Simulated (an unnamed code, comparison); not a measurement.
System: S (orthorhombic alpha), space group Fddd (No. 70).

Method: density functional and related methods for the ideal system with static nuclei, beside a published experiment (unnamed code).

| setting | value |
| --- | --- |
| measurement temperature | 100 K |

The measurement: powder XRD; microcrystalline S8 from biorefinery desulfurization.

Settings: LDA: 420 eV, k mesh 4×4×4, own relaxed cell; PBE+D3(BJ): 420 eV, k mesh 4×4×4, own relaxed cell; PBE: 420 eV, k mesh 4×4×4, own relaxed cell; PBEsol: 420 eV, k mesh 4×4×4, own relaxed cell; r2SCAN: 500 eV, k mesh 4×4×4, own relaxed cell.

Describe the result: the lattice constant a (Fddd, standard setting) by several levels of theory beside the measured value. The cases: LDA; PBE+D3(BJ); PBE; PBEsol; r2SCAN.

The measured value is 10.3761 ± 0.0004 Å. Nearest: PBE+D3(BJ). From nearest to farthest: PBE+D3(BJ) 10.32 (−0.5 %); PBEsol 10.61 (+2.3 %); LDA 9.97 (−4.0 %); r2SCAN 10.80 (+4.1 %); PBE 12.37 (+19 %) (values in Å). The measurement lies within the span of the levels: LDA falls short and PBE overshoots, the usual pattern of over- and underbinding; PBE lacks the dispersion attraction, which the corrected levels supply.

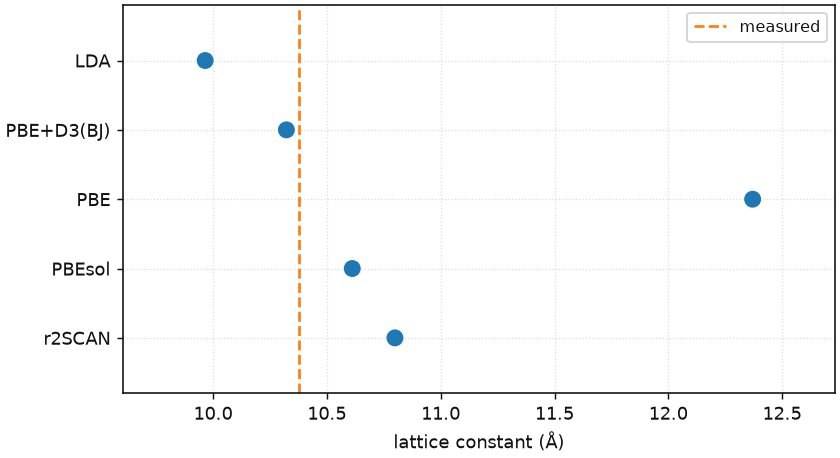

Keep in mind: about the measurement and the calculation: same lattice constant, with slight thermal expansion at 100 K against static nuclei.

Wall times with 32 atoms in the input, where recorded: PBE+D3(BJ) single point, 20 s; PBE+D3(BJ) cell relaxation, 3.4 min; LDA cell relaxation, 3.5 min; PBEsol cell relaxation, 4 min; r2SCAN cell relaxation, 8.1 min; PBE cell relaxation, 15 min. They ran on 8 threads of Arm Neoverse V1. The times give a sense of scale, and aren't a controlled comparison. The hosts were shared, and the unnamed code was a development build.
